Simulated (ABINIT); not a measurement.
# NaTiS2: positron calculation (part 1 of 2)

- system: NaTiS2 (R-3m, 4 atoms in the cell)
- method: Kohn-Sham DFT of a periodic cell, PBEsol, JTH PAW PBE v2.0, no spin polarisation (ABINIT 10.8.3)

The structure derives from an entry of the Crystallography Open Database.

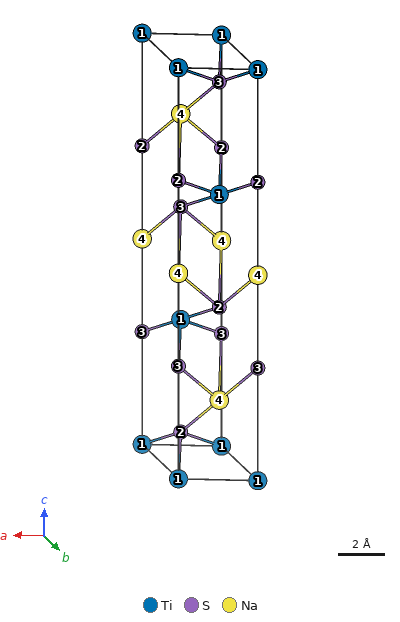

The structure (ball-and-stick view of the cell 3 times as large as that of the calculation, set on its symmetry axes, seen at an oblique angle; atoms are numbered from 1 in the order of the input).

### Summary

- outcome: converged
- space group (tolerance 0.01 Å): R-3m (166)
- electrons treated: 33
- free energy: −3466.1550 eV
- positron lifetime (one of the program's estimates): 208.9 ps
- Fermi energy of the self-consistent step: 6.362 eV
- gap on the k-point mesh: none (metallic)
- pressure: 8.79 GPa
- largest force (length of the vector): 2.937 eV/Å
- hardware: 1 thread of Arm Neoverse V1, 24 GiB of memory available, shared host
- wall time: 12 min
- peak memory: 0.56 GiB

### Remarks

Settings chosen away from the usual ones: nline set to 6. Points of doubt noted for this run: PAW basis incomplete for positron. The cell holds an odd number of electrons but the run has no spin polarisation, so it comes out as a metal. The cell is under a pressure of 8.8 GPa at this level, so it is not at its equilibrium volume.

### Input
```
ndtset 2

pp_dirpath "./"
pseudos "Ti.GGA_PBE-JTH.xml, S.GGA_PBE-JTH.xml, Na.GGA_PBE-JTH.xml"

acell 3*1.0
rprim
     3.2777299632     1.8923982765    12.9635212149
    -3.2777299632     1.8923982765    12.9635212149
     0.0000000000    -3.7847965531    12.9635212149
ntypat 3
znucl 22 16 11
natom 4
typat 1 2 2 3
xred
            0.0            0.0            0.0
   0.7260000000   0.7260000000   0.7260000000
   0.2740000000   0.2740000000   0.2740000000
            1/2            1/2            1/2

ecut 40.0
pawecutdg 62.0

ixc -116133

nstep 80
nline 6

iomode 3
prteig 0
prtebands 0
prtwf 0

kptopt1 1
ngkpt1 6 6 6
nshiftk1 1
shiftk1 0.0 0.0 0.0
nband1 21
occopt1 3
tsmear1 0.05 eV
tolvrs1 1.0e-10
prtden1 1

positron2 1
ixcpositron2 1
getden2 1
kptopt2 0
nkpt2 1
kpt2 0.0 0.0 0.0
nband2 1
occopt2 2
occ2 1.0
posocc2 1.0
toldfe2 1.0e-7
nline2 10
nnsclo2 2
optforces2 0
optstress2 0
prtden2 0
```

Command:
```bash
abinit run.abi > log 2>&1
```

### Output
```
.Version 10.8.3 of ABINIT
 DATASET    1 : space group R-3 m (#166); Bravais hR (rhombohedral)
================================================================================
 Values of the parameters that define the memory need for DATASET  1.
     intxc =       0    ionmov =       0      iscf =      17    lmnmax =      18
     lnmax =       6     mgfft =      80  mpssoang =       3    mqgrid =    3001
     natom =       4  nloc_mem =       2    nspden =       1   nspinor =       1
    nsppol =       1      nsym =      12    n1xccc =       1    ntypat =       3
    occopt =       3   xclevel =       2
       mpw =        5851          nfft =      512000          nkpt =          32
 PAW method is used; the additional fine FFT grid is defined by:
   mgfftf=        96    nfftf =    884736
================================================================================
================================================================================

 DATASET    2 : space group R-3 m (#166); Bravais hR (rhombohedral)
================================================================================
 Values of the parameters that define the memory need for DATASET  2.
     intxc =       0    ionmov =       0      iscf =      17    lmnmax =      18
     lnmax =       6     mgfft =      80  mpssoang =       3    mqgrid =    3001
     natom =       4  nloc_mem =       2    nspden =       1   nspinor =       1
    nsppol =       1      nsym =      12    n1xccc =       1    ntypat =       3
    occopt =       2   xclevel =       2
       mpw =        2929          nfft =      512000          nkpt =           1
 PAW method is used; the additional fine FFT grid is defined by:
   mgfftf=        96    nfftf =    884736
================================================================================
================================================================================

--------------------------------------------------------------------------------
------------- Echo of variables that govern the present computation ------------
--------------------------------------------------------------------------------
 -outvars: echo values of preprocessed input variables --------
            acell      1.0000000000E+00  1.0000000000E+00  1.0000000000E+00 Bohr
              amu      4.78800000E+01  3.20660000E+01  2.29897680E+01
             ecut      4.00000000E+01 Hartree
           getden1          0
           getden2          1
              ixc     -116133
           jdtset        1    2
           kptopt1          1
           kptopt2          0
         kptrlatt        6    0    0      0    6    0      0    0    6
          kptrlen1     3.93327596E+01
          kptrlen2     3.00000000E+01
            natom           4
            nband1         21
            nband2          1
           ndtset           2
            ngfft          80      80      80
          ngfftdg          96      96      96
             nkpt1         32
             nkpt2          1
            nline1          6
            nline2         10
           nnsclo1          0
           nnsclo2          2
            nstep          80
             nsym          12
           ntypat           3
           occopt1          3
           occopt2          2
        optforces1          2
        optforces2          0
        optstress1          1
        optstress2          0
        pawecutdg      6.20000000E+01 Hartree
         positron1          0
         positron2          1
           prtden1          1
           prtden2          0
        prtebands           0
           prteig           0
            prtwf           0
            rprim      3.2777299632E+00  1.8923982765E+00  1.2963521215E+01
                      -3.2777299632E+00  1.8923982765E+00  1.2963521215E+01
                       0.0000000000E+00 -3.7847965531E+00  1.2963521215E+01
           shiftk1     0.00000000E+00  0.00000000E+00  0.00000000E+00
           shiftk2     5.00000000E-01  5.00000000E-01  5.00000000E-01
          spgroup         166
           toldfe1     0.00000000E+00 Hartree
           toldfe2     1.00000000E-07 Hartree
           tolvrs1     1.00000000E-10
           tolvrs2     0.00000000E+00
           tsmear1     1.83746611E-03 Hartree
           tsmear2     1.00000000E-02 Hartree
            typat      1  2  2  3
           useylm           1
           xangst      0.0000000000E+00  0.0000000000E+00  0.0000000000E+00
                      -1.0982367691E-16 -3.8418107060E-11  1.4941079990E+01
                      -7.6772677366E-18 -1.4499500871E-11  5.6389199962E+00
                       0.0000000000E+00 -2.6458862716E-11  1.0289999993E+01
            xcart      0.0000000000E+00  0.0000000000E+00  0.0000000000E+00
                      -2.0753667151E-16 -7.2599700620E-11  2.8234549206E+01
                      -1.4507933417E-17 -2.7400085609E-11  1.0656014439E+01
                       0.0000000000E+00 -5.0000004137E-11  1.9445281822E+01
             xred      0.0000000000E+00  0.0000000000E+00  0.0000000000E+00
                       7.2600000000E-01  7.2600000000E-01  7.2600000000E-01
                       2.7400000000E-01  2.7400000000E-01  2.7400000000E-01
                       5.0000000000E-01  5.0000000000E-01  5.0000000000E-01
            znucl       22.00000   16.00000   11.00000

================================================================================

 chkinp: Checking input parameters for consistency, jdtset=   1.

 chkinp: Checking input parameters for consistency, jdtset=   2.

================================================================================
== DATASET  1 ==================================================================

--- !DatasetInfo
iteration_state: {dtset: 1, }
dimensions: {natom: 4, nkpt: 32, mband: 21, nsppol: 1, nspinor: 1, nspden: 1, mpw: 5851, }
cutoff_energies: {ecut:  40.0, pawecutdg:  62.0, }
electrons: {nelect:   3.30000000E+01, charge:   0.00000000E+00, occopt:   3.00000000E+00, tsmear:   1.83746611E-03, }
meta: {optdriver: 0, ionmov: 0, optcell: 0, iscf: 17, paral_kgb: 0, }
...

 Real(R)+Recip(G) space primitive vectors, cartesian coordinates (Bohr,Bohr^-1):
 R(1)=  3.2777300  1.8923983 12.9635212  G(1)=  0.1525446  0.0880717  0.0257132
 R(2)= -3.2777300  1.8923983 12.9635212  G(2)= -0.1525446  0.0880717  0.0257132
 R(3)=  0.0000000 -3.7847966 12.9635212  G(3)=  0.0000000 -0.1761433  0.0257132
 Unit cell volume ucvol=  4.8245848E+02 bohr^3
 Angles (23,13,12)=  2.80930705E+01  2.80930705E+01  2.80930705E+01 degrees

 Coarse grid specifications (used for wave-functions):

 getcut: wavevector=  0.0000  0.0000  0.0000  ngfft=  80  80  80
         ecut(hartree)=     40.000   => boxcut(ratio)=   2.08103

 Fine grid specifications (used for densities):

 getcut: wavevector=  0.0000  0.0000  0.0000  ngfft=  96  96  96
         ecut(hartree)=     62.000   => boxcut(ratio)=   2.00583

--- Pseudopotential description ------------------------------------------------
- pspini: atom type   1  psp file is ./Ti.GGA_PBE-JTH.xml
 Pseudopotential format is: paw10
 basis_size (lnmax)=  6 (lmn_size= 18), orbitals=   0   0   1   1   2   2
 Spheres core radius: rc_sph= 2.30802695
 Shapefunction is BESSEL type: shapef(r,l)=aa(1,l)*jl(q(1,l)*r)+aa(2,l)*jl(q(2,l)*r)
 Radius for shape functions =  2.01037111
 Compensation charge density is not taken into account in XC energy/potential

- pspini: atom type   2  psp file is ./S.GGA_PBE-JTH.xml
 Pseudopotential format is: paw10
 basis_size (lnmax)=  4 (lmn_size=  8), orbitals=   0   0   1   1
 Spheres core radius: rc_sph= 1.90380259
 Shapefunction is SIN type: shapef(r)=[sin(pi*r/rshp)/(pi*r/rshp)]**2
 Radius for shape functions =  1.40128485
 Compensation charge density is not taken into account in XC energy/potential

- pspini: atom type   3  psp file is ./Na.GGA_PBE-JTH.xml
 Pseudopotential format is: paw10
 basis_size (lnmax)=  4 (lmn_size=  8), orbitals=   0   0   1   1
 Spheres core radius: rc_sph= 1.60198715
 Shapefunction is SIN type: shapef(r)=[sin(pi*r/rshp)/(pi*r/rshp)]**2
 Radius for shape functions =  1.40530451
 Compensation charge density is not taken into account in XC energy/potential

   1.65228064E+03                                ecore*ucvol(ha*bohr**3)
--------------------------------------------------------------------------------

================================================================================

--- !BeginCycle
iteration_state: {dtset: 1, }
solver: {iscf: 17, nstep: 80, nline: 6, wfoptalg: 10, }
tolerances: {tolvrs: 1.00E-10, }
...

     iter   Etot(hartree)      deltaE(h)  residm     nres2
 ETOT  1  -122.82624590623    -1.228E+02 5.815E+00 9.407E+01
 ETOT  2  -127.64586836135    -4.820E+00 4.834E-02 4.671E+02
 ETOT  3  -127.45357537211     1.923E-01 8.940E-02 1.479E+02
 ETOT  4  -127.38463111375     6.894E-02 1.194E-01 1.346E+01
 ETOT  5  -127.38210931189     2.522E-03 8.677E-03 7.290E+00
 ETOT  6  -127.37890919484     3.200E-03 5.446E-02 8.132E-01
 ETOT  7  -127.37925950277    -3.503E-04 7.448E-04 1.109E+00
 ETOT  8  -127.37884168498     4.178E-04 3.746E-03 1.594E-02
 ETOT  9  -127.37884888165    -7.197E-06 3.901E-03 7.151E-03
 ETOT 10  -127.37884573606     3.146E-06 2.335E-03 1.816E-03
 ETOT 11  -127.37884547443     2.616E-07 3.732E-03 4.761E-05
 ETOT 12  -127.37884549026    -1.584E-08 9.694E-04 1.195E-05
 ETOT 13  -127.37884549040    -1.406E-10 1.210E-03 1.331E-06
 ETOT 14  -127.37884549092    -5.126E-10 5.469E-04 3.422E-07
 ETOT 15  -127.37884549093    -1.242E-11 4.185E-04 1.948E-08
 ETOT 16  -127.37884549094    -6.054E-12 2.528E-04 1.776E-09
 ETOT 17  -127.37884549093     7.248E-13 1.850E-04 2.515E-10
 ETOT 18  -127.37884549094    -4.135E-12 1.071E-04 2.183E-11

 At SCF step   18       nres2   =  2.18E-11 < tolvrs=  1.00E-10 =>converged.

 Cartesian components of stress tensor (hartree/bohr^3)
  sigma(1 1)= -2.98435122E-04  sigma(3 2)=  1.74827584E-14
  sigma(2 2)= -2.98435121E-04  sigma(3 1)=  0.00000000E+00
  sigma(3 3)= -2.99266624E-04  sigma(2 1)=  0.00000000E+00

--- !ResultsGS
iteration_state: {dtset: 1, }
comment   : Summary of ground state results
lattice_vectors:
- [  3.2777300,   1.8923983,  12.9635212, ]
- [ -3.2777300,   1.8923983,  12.9635212, ]
- [  0.0000000,  -3.7847966,  12.9635212, ]
lattice_lengths: [  13.50472,   13.50472,   13.50472, ]
lattice_angles: [ 28.093,  28.093,  28.093, ] # degrees, (23, 13, 12)
lattice_volume:   4.8245848E+02
convergence: {deltae: -4.135E-12, res2:  2.183E-11, residm:  1.071E-04, diffor: null, }
etotal    :  -1.27378845E+02
entropy   :   0.00000000E+00
fermie    :   2.33803291E-01
cartesian_stress_tensor: # hartree/bohr^3
- [ -2.98435122E-04,   0.00000000E+00,   0.00000000E+00, ]
- [  0.00000000E+00,  -2.98435121E-04,   1.74827584E-14, ]
- [  0.00000000E+00,   1.74827584E-14,  -2.99266624E-04, ]
pressure_GPa:   8.7884E+00
xred      :
- [  0.0000E+00,   0.0000E+00,   0.0000E+00, Ti]
- [  7.2600E-01,   7.2600E-01,   7.2600E-01,  S]
- [  2.7400E-01,   2.7400E-01,   2.7400E-01,  S]
- [  5.0000E-01,   5.0000E-01,   5.0000E-01, Na]
cartesian_forces: # hartree/bohr
- [ -7.64516176E-19,  -1.18278534E-17,  -1.73472348E-18, ]
- [ -6.57669523E-19,   3.67910995E-17,   5.71111309E-02, ]
- [  2.18670188E-18,  -1.31353927E-17,  -5.71111309E-02, ]
- [ -7.64516176E-19,  -1.18278534E-17,  -1.73472348E-18, ]
force_length_stats: {min:   1.19788091E-17, max:   5.71111309E-02, mean:   2.85555654E-02, }
...

 Integrated electronic density in atomic spheres:
 ------------------------------------------------
 Atom  Sphere_radius  Integrated_density
    1        2.30803         10.37029075
    2        1.90380          3.66099520
    3        1.90380          3.66099520
    4        1.60199          7.61968442

================================================================================

 ----iterations are completed or convergence reached----

 Mean square residual over all n,k,spin=   26.872E-08; max=  10.714E-05
 reduced coordinates (array xred) for    4 atoms
       0.000000000000      0.000000000000      0.000000000000
       0.726000000000      0.726000000000      0.726000000000
       0.274000000000      0.274000000000      0.274000000000
       0.500000000000      0.500000000000      0.500000000000
 rms dE/dt=  5.2351E-01; max dE/dt=  7.4036E-01; dE/dt below (all hartree)
    1       0.000000000000      0.000000000000      0.000000000000
    2      -0.740361356913     -0.740361356913     -0.740361356913
    3       0.740361356913      0.740361356913      0.740361356913
    4       0.000000000000      0.000000000000      0.000000000000

 cartesian coordinates (angstrom) at end:
    1      0.00000000000000     0.00000000000000     0.00000000000000
    2     -0.00000000000000    -0.00000000003842    14.94107998982602
    3     -0.00000000000000    -0.00000000001450     5.63891999616023
    4      0.00000000000000    -0.00000000002646    10.28999999299312
```
